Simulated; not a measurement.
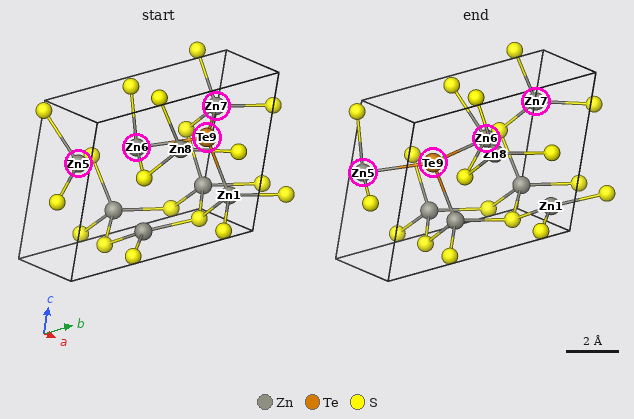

The two relaxed end points of a path for a defect cell of composition Zn8TeS6 (15 atoms in the cell). A ball-and-stick model of the reduced simulation cell (origin moved), seen slightly off an axis. The atoms that move most are ringed. Lengths and directions refer to the drawn axes. Bonds to atoms that aren't drawn are left out.

Method: DFT PBE, scalar-relativistic, plane waves, PAW.

Input
```yaml
crystal:
  lattice:
    - [5.4423087469, 0.0, 5.4423087469]
    - [0.0, -5.4423087469, 5.4423087469]
    - [5.4423087469, -5.4423087469, 0.0]
  atoms:
    - { symbol: Zn, position: [0.5050477165, 0.9918042426, 0.0113437983] }
    - { symbol: Zn, position: [0.5110775412, 0.5284823581, -0.0680422574] }
    - { symbol: Zn, position: [0.0015456517, 0.9948397503, 0.0015456517] }
    - { symbol: Zn, position: [0.0015456517, 0.5020689462, 0.0015456517] }
    - { symbol: Zn, position: [0.4953836537, 1.093994078, 0.4953836537] }
    - { symbol: Zn, position: [0.4953836537, 0.4152386146, 0.4953836537] }
    - { symbol: Zn, position: [0.0113437983, 0.9918042426, 0.5050477165] }
    - { symbol: Zn, position: [-0.0680422574, 0.5284823581, 0.5110775412] }
    - { symbol: Te, position: [0.4124881782, 0.8375118218, 0.4124881782] }
    - { symbol: S, position: [0.8804792064, 0.8833748812, 0.3734884366] }
    - { symbol: S, position: [0.8804792064, 0.3626574758, 0.3734884366] }
    - { symbol: S, position: [0.3734884366, 0.8833748812, 0.8804792064] }
    - { symbol: S, position: [0.3734884366, 0.3626574758, 0.8804792064] }
    - { symbol: S, position: [0.8772440125, 0.8727559875, 0.8772440125] }
    - { symbol: S, position: [0.8740471139, 0.3759528861, 0.8740471139] }
basis:
  ecutwfc: 420
  xc_grid: 2
kpoints:
  mp_grid: { grid: [2, 2, 2], shift: [0.0, 0.0, 0.0] }
hamiltonian:
  xc: pbe
scf:
  occupations: { method: gaussian, width: 0.02 }
output:
  forces: true
neb:
  images: 5
  f_tol: 0.05
  max_iterations: 70
  order_check: false
  final_atoms:
    - { symbol: Zn, position: [0.5110774341, 1.0284824264, -0.0680422869] }
    - { symbol: Zn, position: [0.5050478828, 0.4918041594, 0.0113437983] }
    - { symbol: Zn, position: [0.0015455898, 1.0020688782, 0.0015455898] }
    - { symbol: Zn, position: [0.0015455898, 0.4948399422, 0.0015455898] }
    - { symbol: Zn, position: [0.4953837864, 0.9152384837, 0.4953837864] }
    - { symbol: Zn, position: [0.4953837864, 0.5939939435, 0.4953837864] }
    - { symbol: Zn, position: [-0.0680422869, 1.0284824264, 0.5110774341] }
    - { symbol: Zn, position: [0.0113437983, 0.4918041594, 0.5050478828] }
    - { symbol: Te, position: [0.412488101, 0.337511899, 0.412488101] }
    - { symbol: S, position: [0.880479268, 0.8626573479, 0.3734883157] }
    - { symbol: S, position: [0.880479268, 0.3833750684, 0.3734883157] }
    - { symbol: S, position: [0.3734883157, 0.8626573479, 0.880479268] }
    - { symbol: S, position: [0.3734883157, 0.3833750684, 0.880479268] }
    - { symbol: S, position: [0.8740471155, 0.8759528845, 0.8740471155] }
    - { symbol: S, position: [0.8772440354, 0.3727559646, 0.8772440354] }
```

Run as
```bash
dft run input.yaml --threads 4 --pin off --max-ram 10240MiB --backend cpu --events-out ev --progress --plain --runs-dir out
```

### Predict the minimum-energy path and its barrier.

The barrier is about 1.18 eV in both directions, with image 3 at the top; the ends have the same energy. The Te atom travels furthest, 3.85 Å from end to end, along −b, on a path that bends up to 0.65 Å away from the straight line. At the highest image its nearest neighbour (Zn) is 2.57 Å away, against 2.54 Å at the start, and the surrounding atoms stand up to 1.28 Å off the mean of their end positions. The band converged in 26 iterations, with a climbing image at the top.

Energies of the converged images:

| image | path (Å) | E (eV) |
| --- | --- | --- |
| 0 | 0.00 | 0.000 |
| 1 | 1.69 | 0.463 |
| 2 | 3.38 | 0.815 |
| 3 | 5.07 | 1.176 |
| 4 | 6.73 | 0.785 |
| 5 | 8.39 | 0.555 |
| 6 | 10.04 | 0.000 |

The geometry at the top of the path:

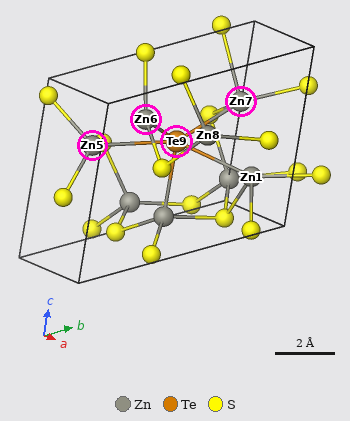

Limits of the set-up: the periodic images lie only 7.7 Å apart, so the values are limited by the cell's size.

Cost: a run of the PBE path search behind this (15 atoms in its input) took 8.7 min of wall time on 4 threads of Intel Xeon Platinum 8488C (Sapphire Rapids), with a peak memory of 2.1 GiB. The host was shared, and the program was a development build.
